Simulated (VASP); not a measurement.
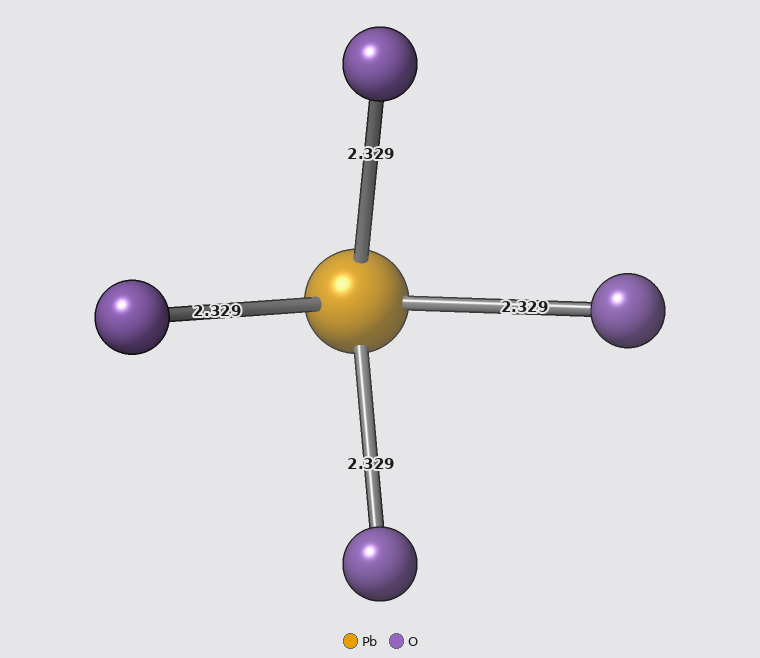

The surroundings of site Pb1 (at 0.500, 0.000, 0.760) in PbO (P4/nmm), with bond lengths in Å.

Source of the atomic positions: an entry of the Crystallography Open Database, as set up for an electronic-structure calculation.

```xyz
4
Lattice="3.9900 0.0000 0.0000 0.0000 3.9900 0.0000 0.0000 0.0000 5.0100" Properties=species:S:1:pos:R:3 pbc="T T T"
Pb    1.9950    0.0000    3.8076
Pb    0.0000    1.9950    1.2024
O     1.9950    1.9950    0.0000
O     0.0000    0.0000    0.0000
```

Bond valence s = exp((R0 − d)/b), R0 fitted to published crystal structures with b = 0.37 Å; R0 in Å: Pb2+–O 2.108.

Q: Calculate the bond-valence sum of Pb1 from the bonds drawn.

A: 4 × 0.550 = 2.20 v.u., against a formal valence of 2: overbonded (bonds short for this ion) by 0.20.

Q: And over the whole structure?

A:
| site | x, y, z | formal valence | bond-valence sum | difference |
| --- | --- | --- | --- | --- |
| Pb1 | 0.500, 0.000, 0.760 | +2 | 2.22 | 0.22 |
| O1 | 0.500, 0.500, 0.000 | −2 | 2.22 | 0.22 |

These sums include all anions within 5 Å. The global instability index (root mean square of the differences over all atoms) is 0.22 v.u.: above 0.2, which by the usual rule of thumb marks a strained structure, or a parameter that doesn't suit the bond. The cell was not relaxed for this table, and a volume that is off by a few per cent shifts all sums together.

Time and hardware: the PBE single point behind this (4 atoms in its input) took 71 s (wall time) on one MPI rank of Intel Xeon Platinum 8488C (Sapphire Rapids). The command was `mpirun -np 1 vasp_std > vasp.out`. The host was shared with other jobs, which can slow a run.
